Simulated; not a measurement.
Band-structure calculation of Al₃Cu

System: Al₃Cu (4 atoms in the cell).
Method: DFT PBE, scalar-relativistic, plane waves, PAW, no spin polarisation.

The structure derives from a Materials Project entry. Figures and captions count atoms from 1; the log counts them from 0 in places.

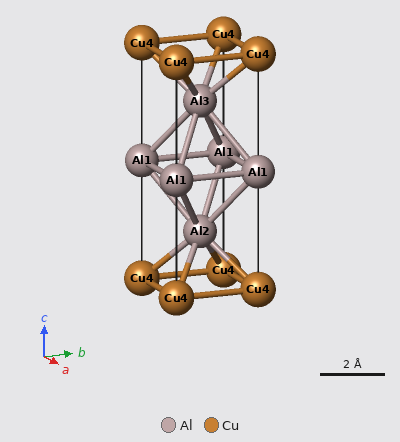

*The structure (ball-and-stick view of the cell of the calculation, seen slightly off an axis; atoms are numbered from 1 in the order of the input).*

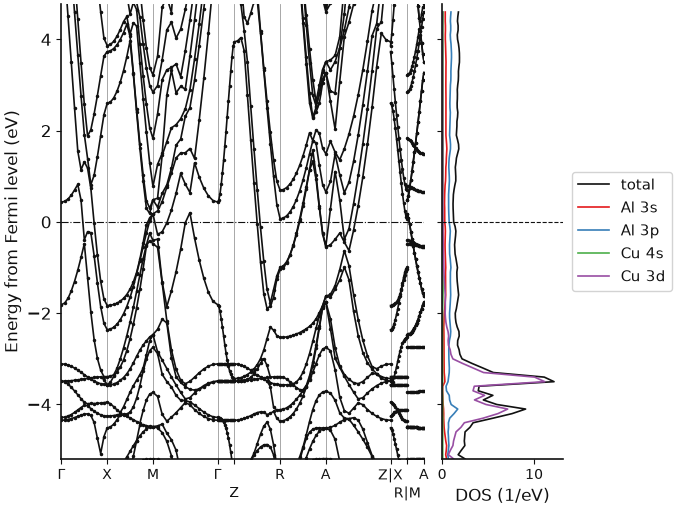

*Band structure along Γ–X–M–Γ–Z–R–A–Z|X–R|M–A and density of states (projected on Löwdin-orthogonalised atomic shells), with energies from the Fermi level.*

Bands cross the Fermi level: a metal at this level of theory.

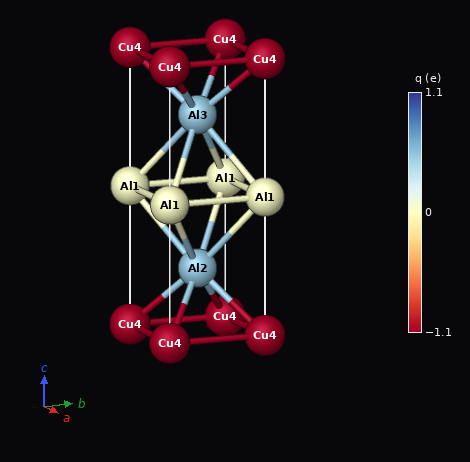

*Bader charges, as the colour of each atom (ball-and-stick view of the cell of the calculation, seen slightly off an axis; atoms are numbered from 1 in the order of the input).*

By element: Al +0.03 to +0.53 and Cu −1.09 e.

These pictures come from the run below.

### The input
```yaml
crystal:
  lattice:
    - [2.8029787992, 0.0, 0.0]
    - [0.0, 2.8029787992, 0.0]
    - [0.0, 0.0, 7.6757986713]
  atoms:
    - { symbol: Al, position: [0.0, 0.0, 0.5] }
    - { symbol: Al, position: [0.5, 0.5, 0.2227835995] }
    - { symbol: Al, position: [0.5, 0.5, 0.7772164005] }
    - { symbol: Cu, position: [0.0, 0.0, 0.0] }
basis:
  ecutwfc: 420
kpoints:
  mp_grid: { grid: [16, 16, 6] }
  band_path:
    path:
      - [[0.0, 0.0, 0.0], [0.0, 0.5, 0.0], [0.5, 0.5, 0.0], [0.0, 0.0, 0.0], [0.0, 0.0, 0.5], [0.0, 0.5, 0.5], [0.5, 0.5, 0.5], [0.0, 0.0, 0.5]]
      - [[0.0, 0.5, 0.0], [0.0, 0.5, 0.5]]
      - [[0.5, 0.5, 0.0], [0.5, 0.5, 0.5]]
    npoints: 14
hamiltonian:
  xc: pbe
scf:
  occupations: { method: gaussian, width: 0.1 }
  n_extra_bands: 10
output:
  forces: true
  stress: true
  eigenvalues: true
  populations: true
  dos: { projected: true, de: 0.02, nscf_kmesh: { grid: [24, 24, 9] } }
  bader: true
```

Launch command:
```bash
dft run input.yaml --threads 1 --pin off --max-ram 2560MiB --backend cpu --events-out ev --progress --plain --runs-dir out
```

### Log
```
scf.n_extra_bands = 10 over 14 filled bands (N_el = 28.0): the run solves 24 bands
Engine: dft, x86_64-unknown-linux-gnu
Pseudopotentials: kind: paw
Pseudopotential: Al, paw, valence charge 3, recommended cutoff 420 eV (normal), Al.paw
Pseudopotential: Cu, paw, valence charge 19, recommended cutoff 420 eV (normal), Cu.paw
Functional definition: PBE
  parameter kappa = 0.804
  parameter beta = 0.06672455060314922
  exchange = pbe_x(kappa = kappa, mu = beta*pi^2/3)
  correlation = pbe_c(beta = beta)
Crystal: 4 atoms, lattice volume = 60.306 Å³
Basis set: ecut = 420 eV, 1205 PW (Γ), exchange–correlation on 40×40×108 points (8 copies of the dense FFT grid, shifted against one another)
Bands: 24, of which v1, the nominal top of the filled ones, is band 14 counted from 1 (13 counted from 0)
Symmetry: 16 space group operations
Space group: P4/mmm (ITA 123), of the structure as read, at distance tolerance 3.9e-5 Å
k-points: 180 of 1536
Non-local potential: Al, projectors of the file, l = 0: 2, l = 1: 2, l = 2: 1
Non-local potential: Cu, projectors of the file, l = 0: 3, l = 1: 2, l = 2: 3, l = 3: 1
PAW form: soft (Blöchl's): semilocal exchange-correlation on the pseudo side does not see the compensation charge
PAW one-centre angular grid: Al, 110 points (default); XC on 64 Gauss nodes
PAW one-centre angular grid: Cu, 590 points (default); XC on 64 Gauss nodes
Initial density: superposition of atomic densities (neutral atoms: chi_scale 0, normalization atom), corrected by the library's trained network
Initial wavefunctions: pseudopotential atomic-orbital guess
Functional: x = pbe(κ = 0.804, μ = 0.2195149727645171), c = pbe(β = 0.06672455060314922)
SCF iter   1: F=—  HF=-8238.047606 eV  |F-HF|=—  |Δ(HF+E_count)|=         —  Δρ=1.56e-3  dr2=7.57e-3  ethr=1.77e-3  ⟨swp⟩=5.9  Hψ=22390  notcnv=0  defer=162
preconditioner: auto → Kerker (q_TF=auto, 2.401 Å⁻¹)  [metal: Δε(μ)=0.009 eV  Ē_g=10.129 eV  σ=0.100 eV  W_gap=0.05  n_scr=16 (ndim 8)  ℏωp=21.4 eV  f_vac=0.000  D(μ)=1.71/eV (n_scr^D=8)]
SCF iter   2: F=—  HF=-8238.047212 eV  |F-HF|=—  |Δ(HF+E_count)|=   3.94e-4  Δρ=1.06e-3  dr2=2.87e-3  ethr=2.70e-5  ⟨swp⟩=1.0  Hψ=5760  notcnv=0  defer=204
SCF iter   3: F=—  HF=-8238.046940 eV  |F-HF|=—  |Δ(HF+E_count)|=   2.72e-4  Δρ=9.57e-4  dr2=5.15e-4  ethr=1.02e-5  ⟨swp⟩=2.2  Hψ=4860  notcnv=0  defer=204
SCF iter   4: F=—  HF=-8238.046865 eV  |F-HF|=—  |Δ(HF+E_count)|=   7.56e-5  Δρ=2.56e-4  dr2=6.60e-5  ethr=1.84e-6  ⟨swp⟩=2.2  Hψ=4666  notcnv=0  defer=204
SCF iter   5: F=—  HF=-8238.047101 eV  |F-HF|=—  |Δ(HF+E_count)|=   2.36e-4  Δρ=1.16e-4  dr2=1.12e-5  ethr=2.36e-7  ⟨swp⟩=1.0  Hψ=3662  notcnv=0  defer=204
SCF iter   6: F=—  HF=-8238.047100 eV  |F-HF|=—  |Δ(HF+E_count)|=   9.29e-7  Δρ=2.57e-5  dr2=5.60e-7  ethr=3.99e-8  ⟨swp⟩=1.2  Hψ=3692  notcnv=0  defer=204
SCF iter   7: F=-8238.047100 eV  HF=-8238.047100 eV  |F-HF|=4.34e-8  |Δ(HF+E_count)|=   5.88e-8  Δρ=9.45e-6  dr2=4.88e-8  ethr=3.57e-10  ⟨swp⟩=8.5  Hψ=19452  notcnv=0
SCF 1 converged in 7 iterations: F = -8238.047100 eV  dr2 = 4.88e-8
  greatest PAW one-centre occupation: 1.000 electrons in one spin orbital (limit 2), on the Cu atom at site 3 (counted from 0), in its partial waves of l = 0
NSCF: frozen V_eff on 129 k-points
NSCF: frozen V_eff on 455 k-points
SCF converged after 7 iterations
Free energy (F): -8238.047100 eV
Harris-Foulkes:  -8238.047100 eV  (|F-HF|=4.34e-8)
Internal energy: -8238.038507 eV  (E = F + TS)
E sigma→0 (E₀):  -8238.042803 eV
Entropy (-TS):   -0.008593 eV (-2.148 meV/atom)
Fermi energy:    9.951237 eV
--- Per-component energies (eV) ---
  E_band       = -457.108959
  E_kinetic    = 368.777713
  E_local      = -7568.438152  (includes V_loc(G=0)·N_el)
  E_nonlocal   = 417.486902
  E_hartree    = 3493.464945
  E_xc         = -209.524248
  E_vxc        = -203.487618  (∫ρ·V_xc dr)
  E_paw        = -3062.461905  (= ΣΔE_a)
  E_vpaw       = -458.402419  (= ΣTr[D̂ρ^β])
  E_aug_tail   = 0.000278  (compensation charges beyond the density's cutoff)
  E_ewald      = -1677.344040
  E_smearing   = -0.008593  (= −TS)
  E_closure    = 0.000000  (closes the sum)
  Σ components = -8238.047100   (vs F -8238.047100, Δ=0.00e0)
--- Forces (eV/Å), atoms counted from 1 ---
  atom   1  Al     0.00000000     0.00000000     0.00000000
  atom   2  Al     0.00000000     0.00000000     0.00000712
  atom   3  Al     0.00000000     0.00000000    -0.00000712
  atom   4  Cu    -0.00000000     0.00000000     0.00000000
  max |Σ_I F_I| component: 8.67e-19 eV/Å
--- Stress (GPa, compression-positive) ---
        0.008304       0.000000       0.000000
        0.000000       0.008304       0.000000
        0.000000       0.000000       0.033989
  P = ⅓ Tr σ = 0.0169 GPa (0.169 kbar)
--- Band table (eV; the first three rows and the last of 180) ---
  k-point 0: bands = ["-103.5780", "-60.9828", "-60.9079", "-60.9079", "-1.0847", "1.2580", "1.5886", "5.6055", "5.6673", "6.4627", "6.4627", "6.8405", "8.1388", "10.3857", "16.2446", "16.4638", "16.4638", "17.7682", "18.7576", "18.7576", "18.9579", "18.9579", "19.9037", "20.0854"]
  k-point 1: bands = ["-103.5780", "-60.9828", "-60.9079", "-60.9079", "-1.0144", "0.6543", "2.3115", "5.5800", "5.6055", "6.4627", "6.4627", "6.8405", "7.5162", "11.2095", "16.2431", "16.5310", "16.5310", "17.7452", "18.1367", "18.1367", "18.5812", "19.6975", "19.6975", "19.9781"]
  k-point 2: bands = ["-103.5780", "-60.9828", "-60.9079", "-60.9079", "-0.8045", "0.0400", "3.2721", "5.1699", "5.6055", "6.4626", "6.4626", "6.7526", "6.8405", "12.7074", "16.2400", "16.6845", "16.7301", "16.7301", "17.5505", "17.5505", "17.7023", "20.1307", "20.3309", "20.6393"]
  k-point 179: bands = ["-103.5757", "-60.9798", "-60.9245", "-60.9245", "4.7638", "5.4356", "5.4356", "6.2430", "7.2041", "8.1936", "8.1936", "8.3237", "8.3237", "9.3988", "9.4230", "10.6076", "11.4424", "13.2239", "13.2239", "13.4642", "13.4642", "14.5564", "14.6595", "14.7230"]
--- Löwdin populations: 4 sites ---
  site symbol       q [e]
     0     Al      2.9458
     1     Al      3.2431
     2     Al      3.2431
     3     Cu     18.3446
  spilling = 0.007975 (of n_electrons = 28.000000)
--- Bader charges: 4 sites ---
  site symbol  charge [e]  shift [e]
     0     Al      0.0261     0.0000
     1     Al      0.5321     0.0000
     2     Al      0.5321     0.0000
     3     Cu     -1.0904     0.0001
  estimated error of the sums over rays = 3.4e-4 e
```

### File bader_charges.tsv
```
# site	symbol	x_ang	y_ang	z_ang	partial_charge_e	electrons	volume_ang3	relative_density_drop	shared_charge_e	partial_wave_shift_e
# quadrature_error_electrons = 3.4e-4
0	Al	0.0000	0.0000	3.8379	0.02608	12.97392	16.55	-	0.02608	0.00000
1	Al	1.4015	1.4015	1.7100	0.53214	12.46786	13.32	-	0.53214	0.00004
2	Al	1.4015	1.4015	5.9658	0.53215	12.46785	13.32	-	0.53215	0.00004
3	Cu	0.0000	0.0000	0.0000	-1.09036	30.09036	17.12	-	-1.09036	0.00008
```

### Summary

- outcome: converged
- space group (tolerance 0.01 Å): P4/mmm (123)
- electrons treated: 28
- free energy: −8238.0471 eV
- Fermi energy: 9.951 eV
- gap on the k-point mesh: none (metallic)
- pressure: 0.02 GPa
- largest force (length of the vector): under 0.001 eV/Å
- hardware: 1 thread of Intel Xeon (Granite Rapids), 32 GiB of memory available, shared host
- wall time: 36 s
- peak memory: 0.66 GiB
